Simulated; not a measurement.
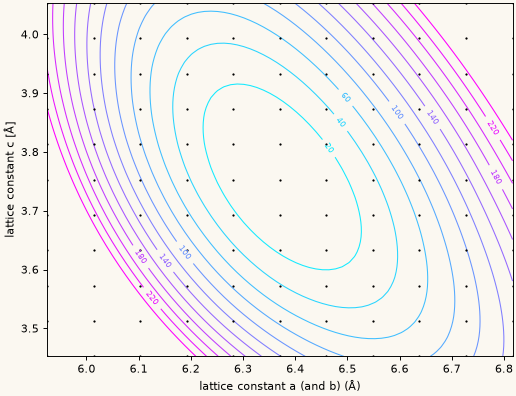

Energy landscape of ZrPRu (P-62m, No. 189; 9 atoms in the cell). 
- The energy is mapped over the lattice constants a and c of the conventional cell.
- First axis: lattice constant a (and b). Second axis: lattice constant c.
- Nothing is relaxed (fractional coordinates fixed).
- The scan uses an 11 × 11 grid.
- Energies: meV/atom, counted from the lowest grid point.
- The calculation used an electronic-structure code, DFT LDA, scalar-relativistic, plane waves, PAW. Settings: cutoff 420 eV, k-mesh 9×9×10 in the order of the run's cell vectors, gaussian smearing 0.15 eV, no spin polarisation.

In the figure: contour lines labelled in meV/atom (none above 240), dots at the grid points. Between grid points the surface is interpolated. 

Summarise what can be read from the map.

The lowest grid point is at lattice constant a (and b) = 6.371 Å, lattice constant c = 3.753 Å. No other kind of well shows on this grid. The highest grid point, lattice constant a (and b) = 5.925 Å, lattice constant c = 3.453 Å, lies 692 meV/atom above the lowest. Round the minimum the valley is strongly tilted: raising lattice constant a (and b) shifts the best value of lattice constant c downwards (coupling k₁₂/√(k₁₁k₂₂) about 0.6).

Each point was launched as `dft run input.yaml --threads 4 --pin off --max-ram 8192MiB --backend cpu --events-out ev --progress --plain --runs-dir out`. Time for the 121 points that were run: 13 min on 4 threads of Intel(R) Xeon(R) 6975P-C (Granite Rapids), on a shared host.
